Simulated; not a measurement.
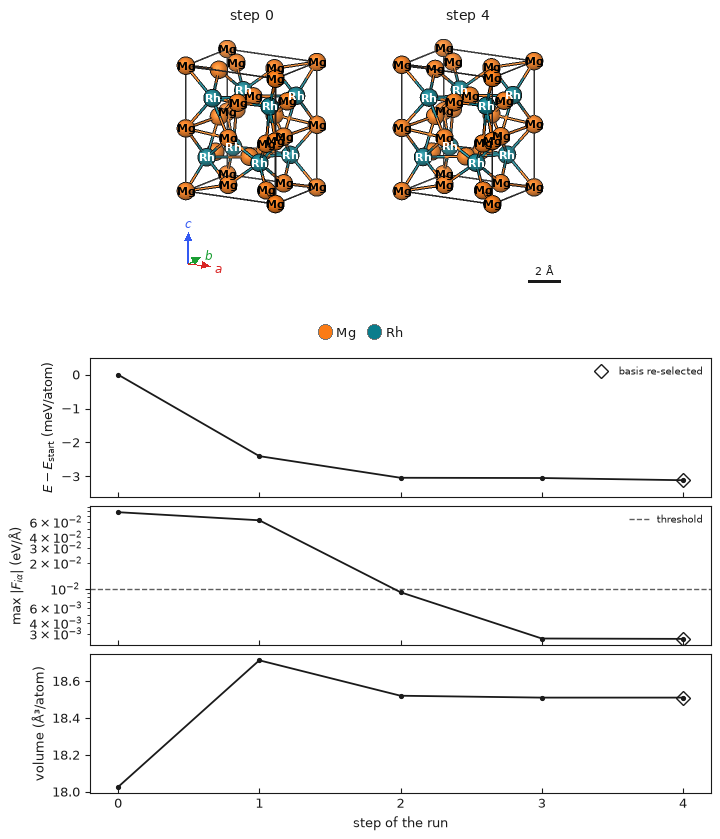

First and last geometry of a relaxation of a crystal of Mg₅Rh₂ (built on the database_194 type), with the history of the run. Style: ball-and-stick. Shown: the cell of the calculation, slightly off an axis.

Case: structure listed in a database for this formula (P6_3/mmc, No. 194).

Level of theory: DFT PBE, scalar-relativistic, plane waves, PAW.

Input file:
```yaml
crystal:
  lattice:
    - [8.5148410323, 0.0, 0.0]
    - [-4.2574205162, 7.3740686432, 0.0]
    - [0.0, 0.0, 8.03847817]
  atoms:
    - { symbol: Mg, position: [0.0, 0.0, 0.0] }
    - { symbol: Mg, position: [0.0, 0.0, 0.5] }
    - { symbol: Mg, position: [0.45971702, 0.91943404, 0.25] }
    - { symbol: Mg, position: [0.54028298, 0.45971702, 0.75] }
    - { symbol: Mg, position: [0.91943404, 0.45971702, 0.75] }
    - { symbol: Mg, position: [0.08056596, 0.54028298, 0.25] }
    - { symbol: Mg, position: [0.45971702, 0.54028298, 0.25] }
    - { symbol: Mg, position: [0.54028298, 0.08056596, 0.75] }
    - { symbol: Mg, position: [0.19170879, 0.38341757, 0.93630833] }
    - { symbol: Mg, position: [0.80829121, 0.19170879, 0.43630833] }
    - { symbol: Mg, position: [0.38341757, 0.19170879, 0.43630833] }
    - { symbol: Mg, position: [0.61658243, 0.80829121, 0.93630833] }
    - { symbol: Mg, position: [0.19170879, 0.80829121, 0.93630833] }
    - { symbol: Mg, position: [0.80829121, 0.61658243, 0.06369167] }
    - { symbol: Mg, position: [0.80829121, 0.19170879, 0.06369167] }
    - { symbol: Mg, position: [0.80829121, 0.61658243, 0.43630833] }
    - { symbol: Mg, position: [0.38341757, 0.19170879, 0.06369167] }
    - { symbol: Mg, position: [0.61658243, 0.80829121, 0.56369167] }
    - { symbol: Mg, position: [0.19170879, 0.38341757, 0.56369167] }
    - { symbol: Mg, position: [0.19170879, 0.80829121, 0.56369167] }
    - { symbol: Rh, position: [0.33333333, 0.66666667, 0.75] }
    - { symbol: Rh, position: [0.66666667, 0.33333333, 0.25] }
    - { symbol: Rh, position: [0.12081897, 0.24163793, 0.25] }
    - { symbol: Rh, position: [0.87918104, 0.12081897, 0.75] }
    - { symbol: Rh, position: [0.24163793, 0.12081897, 0.75] }
    - { symbol: Rh, position: [0.75836207, 0.87918104, 0.25] }
    - { symbol: Rh, position: [0.12081897, 0.87918104, 0.25] }
    - { symbol: Rh, position: [0.87918104, 0.75836207, 0.75] }
basis:
  ecutwfc: 420
kpoints:
  mp_grid: { grid: [6, 6, 6] }
hamiltonian:
  xc: pbe
scf:
  occupations: { method: gaussian, width: 0.1 }
output:
  forces: true
  stress: true
  eigenvalues: true
relax:
  adjacent_minimum: "off"
  f_tol: 0.01
  max_steps: 80
  cell: { stress_tol: 0.05 }
```

Launched with:
```bash
dft run input.yaml --threads 4 --pin off --max-ram 10240MiB --backend cpu --events-out ev --progress --plain --runs-dir out
```

Read the history and describe the run.

Answer. It converged. The largest moves relative to the cell, 0.015 Å, are those of Rh23, Rh24, Rh25, Rh26, Rh27 and Rh28. Rh25 goes along [2 1 0]. By element the largest moves are Rh 0.015 Å, Mg 0.005 Å. Cell: a = b 8.515 → 8.598 Å (+1.0 %), c 8.038 → 8.096 Å (+0.7 %). Volume +2.7 %. Near-neighbour distances that change, for instance: Mg1–Rh23 2.686 → 2.718 Å, Mg10–Rh22 2.570 → 2.597 Å, Mg10–Rh23 2.894 → 2.918 Å, Mg1–Mg12 2.873 → 2.896 Å. The space group stays P6_3/mmc (No. 194). After 3 accepted moves (4 points after the start) the energy has fallen by 3.1 meV per atom. Largest force component: 0.078 eV/Å at the start, 0.0026 eV/Å at the end. Pressure: 2.02 GPa at the start and 0.00 GPa at the end. The SCF was repeated once at an unchanged geometry on a basis and grid sized afresh for the cell, which shifted the energy by 0.1 meV per atom at most. Cost: 4.9 min on 4 threads of Intel(R) Xeon(R) Platinum 8259CL CPU @ 2.50GHz (Skylake/Cascade Lake), on a shared host, peak memory 3.2 GiB.

```csv
step,"E − E(0), meV/atom","largest force component, eV/Å","pressure, GPa","volume, Å³/atom",note
0,0.00,0.0779,2.02,18.026,
1,-2.40,0.0627,-0.78,18.713,
2,-3.04,0.0091,-0.04,18.521,
3,-3.05,0.0026,0.00,18.510,
4,-3.11,0.0026,0.00,18.510,"same geometry, new basis"
```
